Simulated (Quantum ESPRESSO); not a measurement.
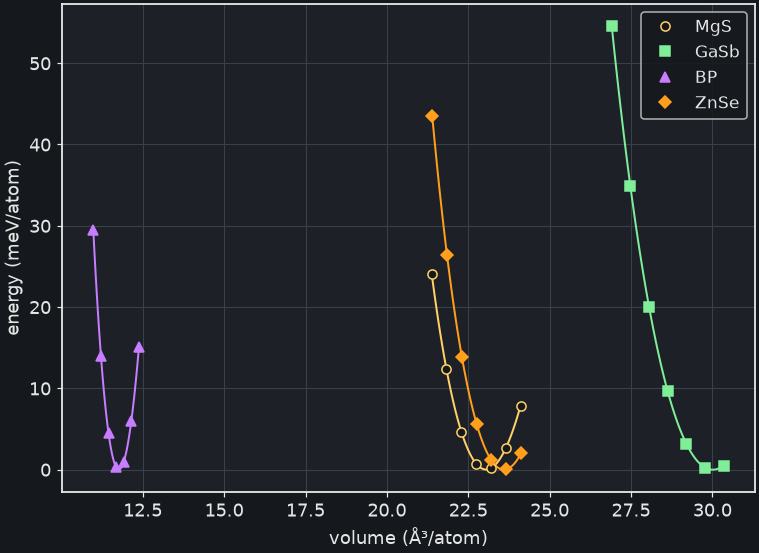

The plot gives the computed energy against volume, with one curve for each compound, for BP, GaSb, MgS and ZnSe (all in space group F-43m (No. 216)).

How it was computed, with Quantum ESPRESSO 7.5: plane-wave DFT, no spin polarisation; energies at scaled volumes of the given cell, shape and fractions fixed, counted from the fit's minimum, third-order Birch-Murnaghan fit. Level: PBE.

| setting | value |
| --- | --- |
| occupations | Fermi–Dirac |
| smearing width | 0.05 eV |
| potentials | SSSP 1.3 efficiency PBE |

Settings that differ: MgS: density cutoff 5990 eV, wave cutoff 748 eV, k mesh 8×8×8; GaSb: density cutoff 7620 eV, wave cutoff 952 eV, k mesh 8×8×8; BP: density cutoff 5990 eV, wave cutoff 748 eV, k mesh 10×10×10; ZnSe: density cutoff 5990 eV, wave cutoff 748 eV, k mesh 8×8×8.

Order the curves by fitted equilibrium volume, smallest first.

BP 11.765, MgS 23.049, ZnSe 23.595, GaSb 30.011 Å³/atom.

Run times: 4 timed runs behind this (PBE equation of state; inputs of 2 atoms) took 72 s to 10 min of wall time each, on one thread of various Intel Xeon processors. Launch command: `OMP_NUM_THREADS=1 pw.x -in pw.in > pw.out`. The hosts were shared with other jobs, which can slow a run.
